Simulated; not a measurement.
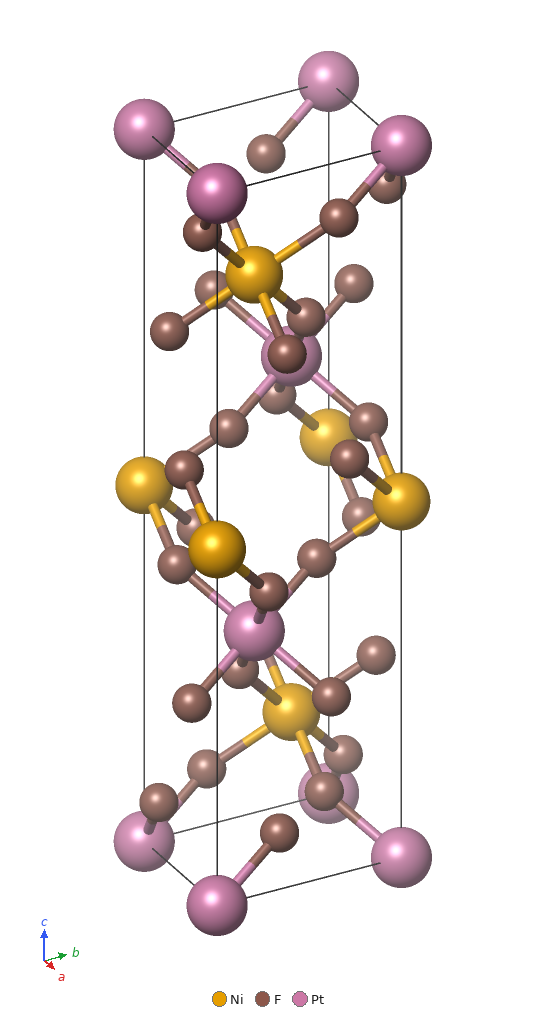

Shown here is a ball-and-stick view of the crystal, taken slightly off an axis. The parallelepiped is the conventional unit cell. Cell: a = 4.98 Å, b = 4.98 Å, c = 13.81 Å, α = 90.00°, β = 90.00°, γ = 120.00°.

The geometry is that of a structure as deposited in the Crystallography Open Database, scaled to 102.8 % of the listed volume, without relaxation. A calculation with the program used it as input.

Describe the crystal.

The formula is NiPtF6. The symmetry is that of R-3 (No. 148), on a rhombohedral (trigonal R) lattice. Cell content 3 Ni, 3 Pt, 18 F; Z = 3. Each Ni atom is coordinated by six F in an octahedral arrangement at about 2.0 Å. The coordination shell of F holds one Ni and one Pt in a bent arrangement (about 2.0 Å to Ni, 1.9 Å to Pt). The neighbours of Pt are six F in an octahedral arrangement at about 1.9 Å. The bonds build a three-dimensional framework.

The numbers come from DFT, PAW plane waves, PBE, using E_cut = 420 eV, k-points about 0.37 Å⁻¹ apart, Methfessel-Paxton smearing of 0.062 eV, collinear spins.

Which atoms carry magnetic moments in this run, and how do they order?

The state reached is ferromagnetic. Sizes: Ni 1.6 μB; net moment 4.0 μB in the run's cell of 16 atoms.

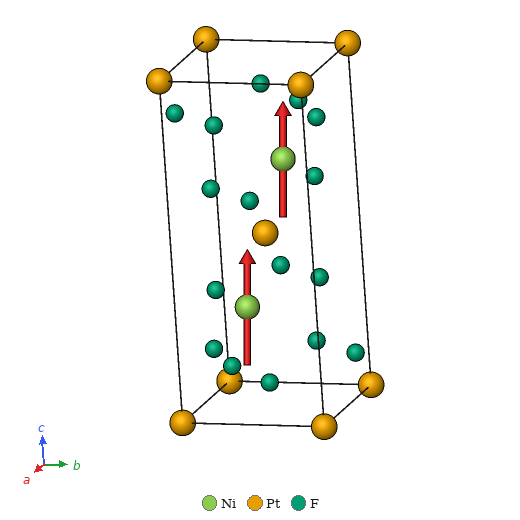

Site moments above 0.25 μB as arrows, small induced ones on non-metal atoms left out (red along the largest or up, blue against, purple across). The run's cell of 16 atoms is drawn in a reduced setting, so axes and origin can differ from the first picture.

Is the electronic structure metallic or gapped?

A semiconductor at this level, with a gap of 1.09 eV on the k-mesh.

Give the Bader charge of each element.

Ni +1.47 e; Pt +2.00 e; F -0.58 e.

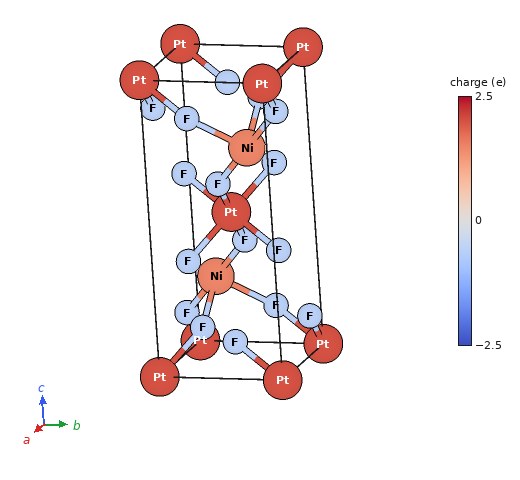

The atoms coloured by those charges. The run's cell of 16 atoms is drawn in a reduced setting, so axes and origin can differ from the first picture.

Does this geometry sit at a stationary point of the energy?

No. The largest force is 1.07 eV/Å, on F. The pressure is 9.9 GPa, so the cell would expand.

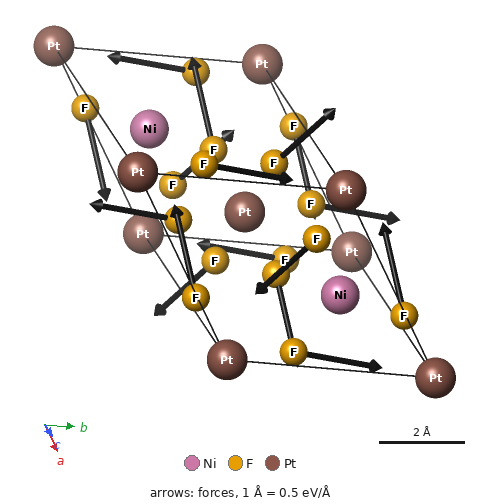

The forces as arrows. The run's cell of 16 atoms is drawn in a reduced setting, so axes and origin can differ from the first picture.

Cost: the run behind this (16 atoms in its input) took 90 s on 2 threads (processor not recorded). The program was a development build.
